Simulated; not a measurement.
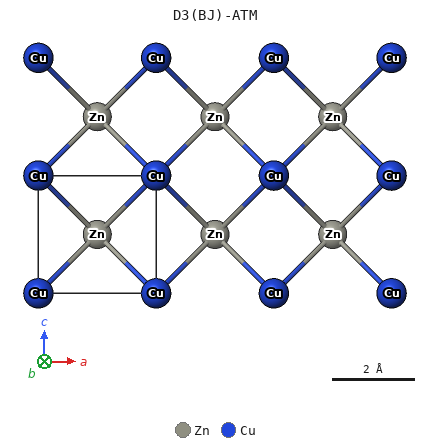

Crystalline ZnCu (set up in Pm-3m), relaxed (cell and atoms) with several dispersion corrections. The picture shows the result with D3(BJ)-ATM. A ball-and-stick model of the cell of the calculation, repeated 3 × 1 × 2 with one cell outlined, seen along the b axis.

Computed with an electronic-structure code: PBEsol, built-in PAW. Settings: plane-wave cutoff 420 eV; k-point mesh 9 × 9 × 9; occupations fermi-dirac; smearing width 0.05 eV; no spin polarisation; cell and atoms relaxed; force threshold 0.01 eV/Å.

```csv
dispersion correction,volume (Å³/atom),a (Å)
D3(BJ)-ATM,11.925,2.878
none,?,?
D3(BJ),11.785,2.867
D4,12.039,2.888
```

> Fill in the missing row.

With none the volume is the largest of the series, above D4 (12.039). The calculation gives 12.321 Å³/atom (a = 2.910 Å). In order of volume: D3(BJ) < D3(BJ)-ATM < D4 < none; the spread is 4.5 %.

Whether another phase lies lower wasn't checked.

Cost: 4 timed runs behind this (inputs of 2 atoms) took 1.7 to 2 s of wall time each, on 2 threads of AMD EPYC 9R45 (Zen 5). Of these: PBEsol+D3(BJ) cell relaxation, 1.7 s; PBEsol+D4 cell relaxation, 2 s. Each time covers all that its run computed. The hosts were shared, and the program was a development build.
